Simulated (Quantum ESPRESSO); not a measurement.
# Ta$_{2}$C: band-structure run (part 2 of 2)

Ta$_{2}$C (P-3m1, 3 atoms in the cell); Kohn-Sham DFT of a periodic cell, PBEsol, PseudoDojo 0.4.1 SR PBE standard, no spin polarisation (Quantum ESPRESSO 7.5); cutoff 1115.67 eV, 10×10×6 k-mesh, fermi-dirac of 0.05 eV. The structure derives from an entry of the Crystallography Open Database.

Geometry of the input (Å; fractional positions):
```
3.1059  0.0000  0.0000
-1.5530  2.6898  0.0000
0.0000  0.0000  4.9464
Ta 0.6667  0.3333  0.7480
Ta 0.3333  0.6667  0.2520
C  0.0000  0.0000  0.0000
```

The program's output, continued:
```
   -49.4100 -49.3607 -16.3374 -15.9661 -15.8895 -15.8308 -15.6989 -15.6544
     5.9443  12.2281  13.0223  14.7590  15.5876  16.8433  17.6889  18.6639
    19.6724  19.7620  21.5167  22.2315  24.2426  24.4689

          k = 0.0000 0.3148 0.2853 (  3504 PWs)   bands (ev):

   -49.3996 -49.3712 -16.2559 -15.9818 -15.8944 -15.7996 -15.7307 -15.7227
     6.0647  11.8874  13.3648  14.7209  15.5209  16.8775  17.3252  18.6348
    19.9972  20.0466  21.6566  22.1796  23.4374  25.2063

          k = 0.0000 0.3148-0.4279 (  3510 PWs)   bands (ev):

   -49.3855 -49.3853 -16.1623 -16.0803 -15.8132 -15.8027 -15.7724 -15.7580
     6.1521  11.6332  13.4886  14.5752  15.8548  16.6358  17.0734  18.8474
    20.7801  20.8218  20.9391  21.6662  23.5952  24.9373

          k = 0.0000 0.4722 0.0000 (  3509 PWs)   bands (ev):

   -49.3961 -49.3519 -16.2619 -16.1734 -16.0386 -15.9033 -15.7113 -15.6799
     6.4672  11.9306  13.3046  14.4892  15.2811  16.3594  17.5111  19.6911
    20.4336  21.0306  22.0936  22.7528  24.7615  25.2684

          k = 0.0000 0.4722 0.1426 (  3502 PWs)   bands (ev):

   -49.3931 -49.3549 -16.3130 -16.0865 -16.0585 -15.8882 -15.7270 -15.6959
     6.4233  12.3333  13.1895  14.6427  15.3133  16.1914  17.3217  19.2346
    20.0725  20.8483  22.2217  22.7782  23.9102  26.0810

          k = 0.0000 0.4722 0.2853 (  3504 PWs)   bands (ev):

   -49.3850 -49.3630 -16.3236 -16.1484 -15.9408 -15.8519 -15.7641 -15.7416
     6.4418  12.3896  13.2586  14.7331  15.1912  16.3457  17.3084  19.1353
    19.7091  20.8520  22.0206  22.5095  23.5466  26.8250

          k = 0.0000 0.4722-0.4279 (  3494 PWs)   bands (ev):

   -49.3741 -49.3739 -16.2845 -16.2243 -15.8301 -15.8173 -15.8159 -15.7990
     6.5060  11.9970  13.3984  14.6546  15.6393  16.1234  17.3201  19.5266
    20.2220  21.1199  21.1932  21.9072  24.1293  26.0550

          k = 0.0000 0.6296 0.0000 (  3494 PWs)   bands (ev):

   -49.3799 -49.3497 -16.3355 -16.1819 -16.1301 -15.9486 -15.7492 -15.7343
     6.8590  11.5678  13.7731  14.3025  14.7327  16.3794  17.7403  20.8381
    21.2748  22.3102  22.5507  23.1287  24.4712  24.5165

          k = 0.0000 0.6296 0.1426 (  3492 PWs)   bands (ev):

   -49.3778 -49.3517 -16.3854 -16.2105 -16.0492 -15.9333 -15.7503 -15.7490
     6.7806  11.8374  13.7410  14.4416  15.0069  16.0907  17.5330  20.2131
    20.6230  21.9884  22.8797  23.1943  23.8583  25.7610

          k = 0.0000 0.6296 0.2853 (  3481 PWs)   bands (ev):

   -49.3723 -49.3573 -16.4186 -16.2906 -15.9183 -15.8942 -15.7906 -15.7620
     6.7388  11.8784  13.6833  14.6277  15.4511  16.0855  17.4820  19.7050
    19.8808  21.9199  22.5156  22.9575  23.8226  26.8628

          k = 0.0000 0.6296-0.4279 (  3468 PWs)   bands (ev):

   -49.3649 -49.3647 -16.3975 -16.3585 -15.8532 -15.8321 -15.8261 -15.8050
     6.7732  11.6397  13.6357  14.6588  15.7635  16.3151  17.4765  19.7675
    19.8259  21.9203  22.0415  22.5947  24.2452  26.8413

          k = 0.0000-0.7869 0.0000 (  3490 PWs)   bands (ev):

   -49.3726 -49.3499 -16.3919 -16.2276 -16.0778 -15.9656 -15.7904 -15.7434
     6.9866  11.4728  13.8962  14.2239  14.5168  16.4366  17.9599  21.5357
    21.6721  22.8655  23.2713  23.4166  23.6093  24.0058

          k = 0.0000-0.7869 0.1426 (  3500 PWs)   bands (ev):

   -49.3711 -49.3515 -16.4203 -16.2706 -16.0180 -15.9511 -15.7753 -15.7584
     6.9561  11.4776  13.7962  14.3191  14.7732  16.5599  17.8365  21.0717
    21.1232  22.4787  23.2324  23.2480  23.8402  24.8363

          k = 0.0000-0.7869 0.2853 (  3468 PWs)   bands (ev):

   -49.3669 -49.3556 -16.4490 -16.3557 -15.9118 -15.9054 -15.7991 -15.7675
     6.8986  11.4709  13.6655  14.5299  15.3480  16.8084  17.5357  20.1878
    20.2169  22.4694  23.1301  23.1688  23.4819  25.9999

          k = 0.0000-0.7869-0.4279 (  3472 PWs)   bands (ev):

   -49.3613 -49.3612 -16.4412 -16.4119 -15.8668 -15.8447 -15.8224 -15.7988
     6.8715  11.4590  13.6261  14.6484  15.6925  17.0706  17.2222  19.7756
    19.7898  22.5208  23.0580  23.1549  23.2949  25.9370

          k = 0.1363 0.2361 0.0000 (  3499 PWs)   bands (ev):

   -49.4180 -49.3583 -16.3895 -15.9221 -15.8787 -15.7777 -15.6911 -15.6138
     5.7596  12.1693  13.0230  14.6147  15.8116  17.0604  18.1674  18.7811
    19.1441  19.6802  21.4747  21.8895  23.1971  25.6300

          k = 0.1363 0.2361 0.1426 (  3503 PWs)   bands (ev):

   -49.4140 -49.3624 -16.3507 -15.9053 -15.8852 -15.7943 -15.7006 -15.6413
     5.8309  11.9450  13.2240  14.5408  15.8393  17.0093  18.1927  18.4243
    19.3257  19.9598  21.6180  21.9041  23.5265  24.7267

          k = 0.1363 0.2361 0.2853 (  3513 PWs)   bands (ev):

   -49.4031 -49.3733 -16.2456 -15.9507 -15.8590 -15.7996 -15.7265 -15.7056
     5.9810  11.5890  13.5353  14.4386  15.9802  16.8195  17.4860  18.6235
    19.6845  20.6886  21.6550  21.9272  23.5622  24.3559

          k = 0.1363 0.2361-0.4279 (  3516 PWs)   bands (ev):

   -49.3883 -49.3882 -16.1362 -16.0508 -15.8004 -15.7982 -15.7576 -15.7484
     6.0604  11.4275  13.6770  14.4054  16.1409  16.7082  17.0761  18.5837
    20.4811  20.8617  21.5146  21.6270  23.5925  24.1968

          k = 0.1363 0.3935 0.0000 (  3506 PWs)   bands (ev):

   -49.4024 -49.3534 -16.2979 -16.0821 -16.0109 -15.8581 -15.7278 -15.6579
     6.2821  12.2688  13.0092  14.4354  15.6413  16.2942  17.5909  19.2686
    19.8118  20.8524  21.8644  22.8584  24.2948  25.2932

          k = 0.1363 0.3935 0.1426 (  3502 PWs)   bands (ev):

   -49.3991 -49.3567 -16.3004 -16.0467 -16.0121 -15.8620 -15.7442 -15.6708
     6.2865  12.5813  12.8341  14.3769  15.7401  16.3225  17.6416  18.5600
    19.9350  20.8301  21.9609  22.6223  24.1827  25.1156

          k = 0.1363 0.3935 0.2853 (  3498 PWs)   bands (ev):

   -49.3902 -49.3657 -16.2761 -16.0906 -15.9292 -15.8530 -15.7769 -15.7140
     6.3420  12.5030  12.9903  14.2345  15.8694  16.4624  17.5622  18.2843
    20.0004  20.9872  21.6189  22.5693  23.5744  25.8000

          k = 0.1363 0.3935-0.4279 (  3496 PWs)   bands (ev):

   -49.3780 -49.3779 -16.2287 -16.1579 -15.8512 -15.8483 -15.7817 -15.7738
     6.3951  12.1897  13.2175  14.2106  16.0419  16.5405  16.9976  18.9365
    20.3287  20.6253  21.6890  22.0939  23.9624  25.0321

          k = 0.1363 0.5509 0.0000 (  3488 PWs)   bands (ev):

   -49.3852 -49.3500 -16.2637 -16.1778 -16.1220 -15.9406 -15.7606 -15.7227
     6.7470  11.8337  13.6782  14.2120  15.1344  16.2197  17.3888  20.1652
    20.7618  22.1547  22.2348  23.1269  24.6027  24.8223

          k = 0.1363 0.5509 0.1426 (  3494 PWs)   bands (ev):

   -49.3828 -49.3524 -16.3295 -16.1607 -16.0643 -15.9305 -15.7850 -15.7163
     6.6915  12.1589  13.6199  14.1514  15.3648  16.1304  17.3056  19.2607
    20.8290  21.7935  22.3862  23.0077  24.1017  25.7388

          k = 0.1363 0.5509 0.2853 (  3493 PWs)   bands (ev):

   -49.3764 -49.3589 -16.3618 -16.2284 -15.9576 -15.8828 -15.8245 -15.7291
     6.6758  12.3014  13.5595  14.0033  15.6788  16.3940  17.5842  18.3485
    20.7434  21.2955  22.1371  23.1011  23.7984  26.6061

          k = 0.1363 0.5509-0.4279 (  3490 PWs)   bands (ev):

   -49.3677 -49.3676 -16.3402 -16.2924 -15.8976 -15.8901 -15.7833 -15.7797
     6.7153  12.0222  13.5728  14.0708  15.9533  16.4955  17.3898  18.8390
    20.4299  21.0739  22.1654  22.7473  24.2915  25.9745

          k = 0.1363 0.7082 0.0000 (  3501 PWs)   bands (ev):

   -49.3726 -49.3499 -16.3625 -16.2018 -16.0781 -15.9891 -15.7899 -15.7796
     6.9858  11.6815  13.9221  14.0388  14.8370  16.3586  17.6198  20.9527
    21.4253  22.6851  23.0591  23.3728  23.8917  24.2516

          k = 0.1363 0.7082 0.1426 (  3488 PWs)   bands (ev):

   -49.3711 -49.3514 -16.3954 -16.2392 -16.0381 -15.9526 -15.8162 -15.7569
     6.9386  11.7976  13.8393  14.1121  15.0780  16.3323  17.5583  20.0068
    21.6171  22.3448  22.9652  23.2414  23.8350  24.9822

          k = 0.1363 0.7082 0.2853 (  3484 PWs)   bands (ev):

   -49.3669 -49.3556 -16.4255 -16.3204 -15.9824 -15.8631 -15.8573 -15.7444
     6.9003  11.7946  13.7474  14.0860  15.6546  16.6215  17.6292  18.8875
    21.3404  21.8312  22.6885  23.4633  23.6664  26.0115

          k = 0.1363 0.7082-0.4279 (  3478 PWs)   bands (ev):

   -49.3613 -49.3612 -16.4117 -16.3819 -15.9275 -15.9166 -15.7805 -15.7723
     6.9085  11.6641  13.7175  14.0764  16.0250  16.8689  17.6710  18.5315
    21.1073  21.5366  22.6374  23.4180  23.8688  26.0236

          k = 0.2726 0.4722 0.0000 (  3503 PWs)   bands (ev):

   -49.3871 -49.3503 -16.2194 -16.1565 -16.1436 -15.9144 -15.8060 -15.7137
     6.7032  12.0769  13.6433  14.0583  15.5965  15.8799  17.1607  19.9702
    20.3798  21.9364  22.2547  23.4294  24.3929  25.0432

          k = 0.2726 0.4722 0.1426 (  3500 PWs)   bands (ev):

   -49.3847 -49.3527 -16.2682 -16.1848 -16.0420 -15.9367 -15.8164 -15.7048
     6.7033  12.1797  13.5417  13.9194  15.8110  16.0533  17.1837  19.3552
    20.7091  21.4408  22.4497  23.3522  24.3005  25.0143

          k = 0.2726 0.4722 0.2853 (  3491 PWs)   bands (ev):

   -49.3779 -49.3595 -16.3030 -16.2191 -15.9536 -15.9340 -15.8280 -15.7138
     6.7041  12.4499  13.1819  13.8530  16.1538  16.3667  17.3152  18.6355
    20.4392  21.1448  22.5191  23.2404  23.9122  25.6190

          k = 0.2726 0.4722-0.4279 (  3500 PWs)   bands (ev):

   -49.3688 -49.3687 -16.3028 -16.2491 -15.9354 -15.9261 -15.7694 -15.7680
     6.7048  12.7428  12.8612  13.8318  16.2078  16.9037  16.9864  18.6568
    19.8301  21.1863  22.6531  22.9441  24.2712  25.2878

          k = 0.2726 0.6296 0.0000 (  3493 PWs)   bands (ev):

   -49.3726 -49.3499 -16.2955 -16.1753 -16.0801 -16.0061 -15.8644 -15.7872
     6.9851  12.1015  13.7061  14.0560  15.4140  16.1427  16.9435  20.4438
    21.1498  21.9730  22.7274  23.4455  24.0019  25.0995

          k = 0.2726 0.6296 0.1426 (  3493 PWs)   bands (ev):

   -49.3711 -49.3514 -16.3223 -16.2163 -16.0569 -15.9695 -15.8844 -15.7565
     6.9646  12.2230  13.5530  14.0088  15.6376  16.2639  16.9395  19.7900
    21.3011  21.7152  22.8804  23.4472  23.9034  25.2231

          k = 0.2726 0.6296 0.2853 (  3491 PWs)   bands (ev):

   -49.3669 -49.3556 -16.3557 -16.2735 -16.0518 -15.9551 -15.8343 -15.7304
     6.9565  12.3217  13.2144  13.9258  16.1496  16.6254  17.2185  18.7962
    20.6757  21.8728  22.9331  23.3492  23.9546  25.8318

          k = 0.2726 0.6296-0.4279 (  3492 PWs)   bands (ev):

   -49.3613 -49.3612 -16.3520 -16.3189 -16.0165 -16.0002 -15.7568 -15.7539
     6.9695  12.2141  13.1631  13.8872  16.4586  16.8648  17.3295  18.5920
    20.0973  21.9316  22.7208  23.6095  24.3622  25.5939

          k = 0.2726 0.7869 0.0000 (  3506 PWs)   bands (ev):

   -49.3654 -49.3514 -16.3357 -16.1659 -16.0661 -16.0168 -15.8831 -15.8376
     7.0739  12.1600  13.5680  14.1554  15.3399  16.2963  17.0377  20.7811
    21.1862  22.1844  22.5385  23.0158  23.9354  25.5955

          k = 0.2726 0.7869 0.1426 (  3495 PWs)   bands (ev):

   -49.3645 -49.3523 -16.3484 -16.2127 -16.1063 -15.9337 -15.9109 -15.7900
     7.0746  12.1063  13.4824  14.1085  15.5510  16.4580  17.1149  20.2712
    21.3722  21.9008  22.4036  23.0742  24.3602  25.4422

          k = 0.2726 0.7869 0.2853 (  3490 PWs)   bands (ev):

   -49.3619 -49.3549 -16.3691 -16.2963 -16.0950 -15.9748 -15.8171 -15.7430
     7.0757  12.0207  13.3109  13.9930  16.1148  16.7962  17.3108  19.2024
    21.2388  21.7599  22.3735  23.3308  24.6570  25.4344

          k = 0.2726 0.7869-0.4279 (  3472 PWs)   bands (ev):

   -49.3584 -49.3583 -16.3656 -16.3467 -16.0501 -16.0306 -15.7518 -15.7474
     7.0762  11.9860  13.2302  13.9267  16.6216  16.8241  17.5385  18.5297
    21.0135  21.7521  22.3499  23.6638  24.5158  25.6557

          k = 0.4089 0.7082 0.0000 (  3490 PWs)   bands (ev):

   -49.3617 -49.3530 -16.3001 -16.1478 -16.0830 -15.9778 -15.9695 -15.8681
     7.1037  12.5763  13.2166  14.3105  15.6672  16.3451  16.5699  20.4698
    21.3536  21.8465  21.9737  22.9437  23.8726  26.6354

          k = 0.4089 0.7082 0.1426 (  3496 PWs)   bands (ev):

   -49.3611 -49.3536 -16.2900 -16.2105 -16.1331 -15.9982 -15.8952 -15.8158
     7.1169  12.5029  13.0839  14.2402  15.8938  16.5082  16.6848  20.4885
    20.9864  21.5001  22.1714  22.8796  24.3716  26.4513

          k = 0.4089 0.7082 0.2853 (  3487 PWs)   bands (ev):

   -49.3595 -49.3551 -16.2935 -16.2778 -16.1684 -16.0493 -15.7952 -15.7516
     7.1434  12.3955  12.8164  14.1178  16.4085  16.8353  16.9507  19.8090
    20.3705  21.4857  22.6112  23.1569  25.0066  26.0405

          k = 0.4089 0.7082-0.4279 (  3490 PWs)   bands (ev):

   -49.3573 -49.3573 -16.3134 -16.3003 -16.1349 -16.1020 -15.7416 -15.7401
     7.1566  12.3666  12.6736  14.0615  16.7467  16.9989  17.1152  19.2390
    20.1840  21.4043  22.9332  23.6201  25.1704  25.7472

          k = 0.0000 0.1574-0.1426 (  3516 PWs)   bands (ev):

   -49.4228 -49.3662 -16.3905 -15.8197 -15.7875 -15.7485 -15.6723 -15.6326
     5.5230  11.4498  13.8832  14.5157  15.7633  17.6154  18.2227  18.8183
    19.0421  19.7009  21.3371  21.3823  22.2993  25.0745

          k = 0.0000 0.1574-0.2853 (  3520 PWs)   bands (ev):

   -49.4109 -49.3782 -16.2519 -15.8603 -15.7891 -15.7663 -15.7030 -15.6938
     5.7344  11.0579  14.0488  14.4196  15.9968  17.0870  17.7195  18.4394
    19.9926  20.5767  21.5950  21.8235  22.7944  24.1353

          k = 0.0000 0.3148-0.1426 (  3508 PWs)   bands (ev):

   -49.4100 -49.3607 -16.3302 -15.9715 -15.8996 -15.8372 -15.6923 -15.6465
     5.9876  11.9666  13.0568  14.5031  15.7983  16.8409  17.8678  19.3546
    19.5711  19.8408  21.7993  22.1626  23.4136  25.1342

          k = 0.0000 0.3148-0.2853 (  3504 PWs)   bands (ev):

   -49.3996 -49.3711 -16.2412 -16.0093 -15.8903 -15.8107 -15.7194 -15.7140
     6.1119  11.6617  13.3406  14.4735  16.0228  16.4980  17.4712  19.2303
    19.9378  20.6518  21.5516  21.9363  23.6342  24.6966

          k = 0.0000 0.4722-0.1426 (  3502 PWs)   bands (ev):

   -49.3931 -49.3548 -16.2746 -16.1509 -16.0444 -15.8933 -15.7216 -15.6844
     6.5319  11.6664  13.3824  14.4248  15.2279  16.5620  17.7673  20.3045
    20.3160  20.9231  21.9718  22.5418  24.0978  24.8854

          k = 0.0000 0.4722-0.2853 (  3504 PWs)   bands (ev):

   -49.3851 -49.3629 -16.2808 -16.1977 -15.9500 -15.8609 -15.7549 -15.7262
     6.5524  11.6857  13.4089  14.5013  15.5534  16.3320  17.5994  20.2122
    20.3868  21.1557  21.2739  21.8531  24.2884  25.4398

          k = 0.0000 0.6296-0.1426 (  3492 PWs)   bands (ev):

   -49.3779 -49.3517 -16.3572 -16.2403 -16.0589 -15.9361 -15.7474 -15.7380
     6.8949  11.3684  13.7339  14.3286  14.8107  16.6926  17.8926  21.1268
    21.1920  22.0735  22.1932  22.6414  24.3406  24.7418

          k = 0.0000 0.6296-0.2853 (  3481 PWs)   bands (ev):

   -49.3724 -49.3572 -16.3839 -16.3259 -15.9327 -15.8991 -15.7856 -15.7471
     6.8507  11.4016  13.6504  14.4982  15.2860  16.7942  17.6194  20.4544
    20.4995  21.8514  21.9886  22.4705  24.3297  25.8688

          k =-0.1363 0.3935-0.1426 (  3502 PWs)   bands (ev):

   -49.3991 -49.3567 -16.2874 -16.0738 -16.0030 -15.8685 -15.7369 -15.6668
     6.3331  12.0871  13.1055  14.3221  15.6479  16.5009  17.6714  19.1699
    20.0331  20.8188  21.8235  22.9233  23.9402  24.8149

          k =-0.1363 0.3935-0.2853 (  3498 PWs)   bands (ev):

   -49.3902 -49.3657 -16.2567 -16.1173 -15.9280 -15.8615 -15.7674 -15.7092
     6.3906  12.0450  13.1912  14.2449  15.9625  16.4073  17.4084  19.1010
    20.1305  20.9368  21.5941  22.4688  23.8640  24.9529

          k =-0.1363 0.5509-0.1426 (  3494 PWs)   bands (ev):

   -49.3829 -49.3524 -16.2882 -16.2141 -16.0599 -15.9379 -15.7745 -15.7117
     6.7874  11.6483  13.6746  14.1407  15.2153  16.4955  17.5489  20.3762
    20.8718  21.2971  22.3049  23.3971  24.1621  24.7427

          k =-0.1363 0.5509-0.2853 (  3493 PWs)   bands (ev):

   -49.3764 -49.3588 -16.3189 -16.2751 -15.9607 -15.8988 -15.8091 -15.7218
     6.7715  11.7185  13.6043  14.1405  15.6340  16.5900  17.4343  20.0306
    20.2024  21.1652  22.3376  22.7555  24.3312  25.3474

          k =-0.1363 0.7082-0.1426 (  3488 PWs)   bands (ev):

   -49.3711 -49.3514 -16.3826 -16.2532 -16.0401 -15.9591 -15.8078 -15.7559
     6.9932  11.5678  13.8353  14.0529  15.0390  16.6201  17.6562  20.6829
    21.4091  21.9612  22.9290  23.4461  24.3028  24.4838

          k =-0.1363 0.7082-0.2853 (  3484 PWs)   bands (ev):

   -49.3669 -49.3556 -16.4082 -16.3385 -15.9839 -15.8842 -15.8381 -15.7403
     6.9542  11.5560  13.7226  14.1100  15.5857  16.8952  17.5628  19.4773
    21.3271  21.5932  22.7810  23.1951  24.1760  25.4529

          k =-0.2726 0.6296-0.1426 (  3493 PWs)   bands (ev):

   -49.3711 -49.3514 -16.2999 -16.2448 -16.0434 -15.9894 -15.8726 -15.7561
     6.9981  12.0159  13.6065  13.9848  15.6781  16.3292  17.0089  20.4572
    20.9596  21.3139  22.8873  23.8106  24.0163  25.1979

          k =-0.2726 0.6296-0.2853 (  3491 PWs)   bands (ev):

   -49.3670 -49.3556 -16.3242 -16.3087 -16.0474 -15.9603 -15.8320 -15.7283
     6.9906  12.0423  13.3685  13.9312  16.1956  16.6417  17.0919  19.6508
    20.1302  21.7394  22.9234  23.4994  24.4850  25.3294

     the Fermi energy is    18.2469 ev

!    total energy              =    -272.09487179 Ry
     estimated scf accuracy    <          1.2E-10 Ry
     smearing contrib. (-TS)   =      -0.00052132 Ry
     internal energy E=F+TS    =    -272.09435047 Ry

     The total energy is F=E-TS. E is the sum of the following terms:
     one-electron contribution =     -31.93756659 Ry
     hartree contribution      =      31.43694528 Ry
     xc contribution           =     -62.99858350 Ry
     ewald contribution        =    -208.59514566 Ry

     convergence has been achieved in  11 iterations

     Forces acting on atoms (cartesian axes, Ry/au):

     atom    1 type  1   force =     0.00000000    0.00000000   -0.00110638
     atom    2 type  1   force =     0.00000000    0.00000000    0.00110638
     atom    3 type  2   force =     0.00000000   -0.00000000    0.00000000

     Total force =     0.001565     Total SCF correction =     0.000081

     Computing stress (Cartesian axis) and pressure

          total   stress  (Ry/bohr**3)                   (kbar)     P=      -23.91
  -0.00014535  -0.00000000   0.00000000          -21.38       -0.00        0.00
  -0.00000000  -0.00014535   0.00000000           -0.00      -21.38        0.00
   0.00000000   0.00000000  -0.00019693            0.00        0.00      -28.97

=------------------------------------------------------------------------------=
   JOB DONE.
=------------------------------------------------------------------------------=
```

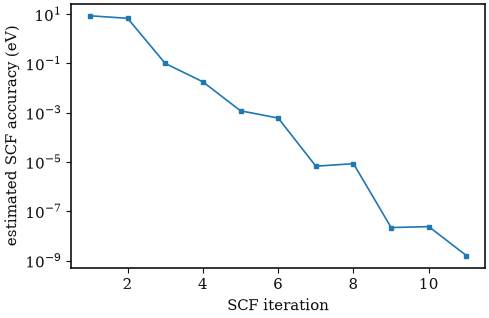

Fig. 1: Convergence of the self-consistent field: estimated SCF accuracy against the iteration. The field takes 11 iterations in all.

The PBEsol band structure behind this (3 atoms in its input) took 1.7 min of wall time on 2 MPI ranks of Arm Neoverse V1. The host was shared, so the time is rough.
